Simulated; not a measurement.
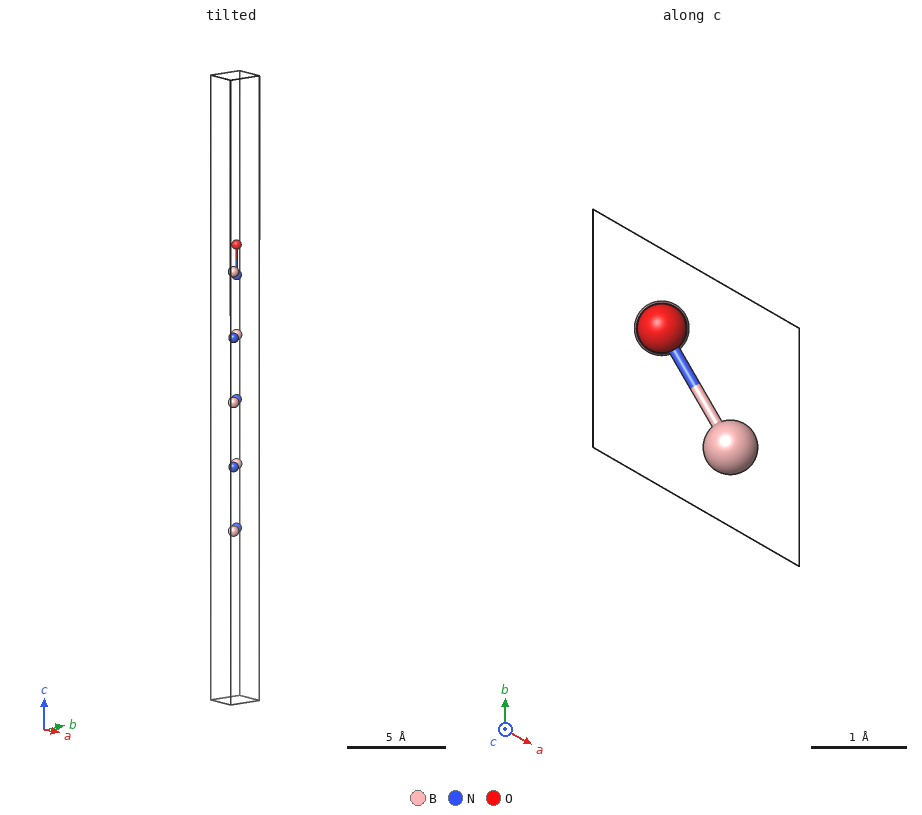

The structure above is drawn in ball-and-stick style and viewed slightly off an axis and along the c axis. The simulation cell is drawn as a box. Cell: a = 2.506 Å, b = 2.506 Å, c = 32.234 Å, α = 90.00°, β = 90.00°, γ = 120.00°.

Description:

The stoichiometry is B$_{5}$N$_{5}$O. With Z = 1, the cell contains 5 B, 5 N, 1 O. Taking every contact within bonding distance, one finds B 3, N 3 to 4 (mean 3.2) and O 1.

It goes back to a structure based on an entry of the Crystallography Open Database, from which, or from its relaxed cell, a slab was cut and an adsorbate added. The atoms were relaxed in a fixed cell with DFT PBE+D3(BJ), scalar-relativistic, plane waves, PAW, but for four held in place.

Time and hardware: the PBE+D3(BJ) relaxation behind this took 2.3 min of wall time on one thread of Intel Xeon 6975P-C (Granite Rapids). Shared host; development build.
